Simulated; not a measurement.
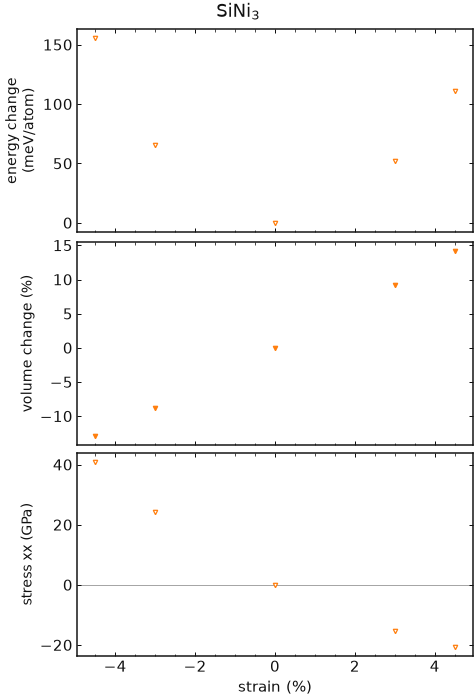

Plotted: energy change, volume change and stress xx against strain for SiNi₃, space group Pm-3m (No. 221).

Structure:
```yaml
crystal:
  lattice:
    - [3.50626, 0.00000, 0.00000]
    - [0.00000, 3.50626, 0.00000]
    - [0.00000, 0.00000, 3.50626]
  atoms:
    - { symbol: Si, position: [0.00000, 0.00000, 0.00000] }
    - { symbol: Ni, position: [0.00000, 0.50000, 0.50000] }
    - { symbol: Ni, position: [0.50000, 0.00000, 0.50000] }
    - { symbol: Ni, position: [0.50000, 0.50000, 0.00000] }
```

Calculation: energy, stress and cell of a relaxed crystal along a series of strains, atoms and what the cell freedom names relaxed within the symmetry; stress is positive in compression; plane waves with PAW datasets, Γ-centred k mesh; energies extrapolated to zero smearing. Level: PBE, no spin polarisation.

wave cutoff 420 eV; k mesh 14×14×14; occupations Gaussian; smearing width 0.1 eV; strain kind isotropic; cell freedom cell held, all vectors scaled.

The stress yy equals the stress xx; the stress zz equals the stress xx.

The points at strain −1.5 % and 1.5 % are left out of the plot. What values does the calculation give there?

```csv
strain (%),energy change (meV/atom),volume change (%),stress xx (GPa)
-1.5,15,-4.43,10.80
1.5,14,4.57,-8.57
```

Limits of the calculation: no spin polarisation, a magnetic state may lie lower.

Timing: 7 timed runs behind this (PBE single point; inputs of 4 atoms) needed 7.1 to 12 s of wall time each (median 8.7 s), on one thread of Arm Neoverse V2. Launch command: `dft run input.yaml --threads 1 --pin off --max-ram 2560MiB --backend cpu --events-out ev --progress --plain --runs-dir out`. The hosts were shared with other jobs. The program was a development build.
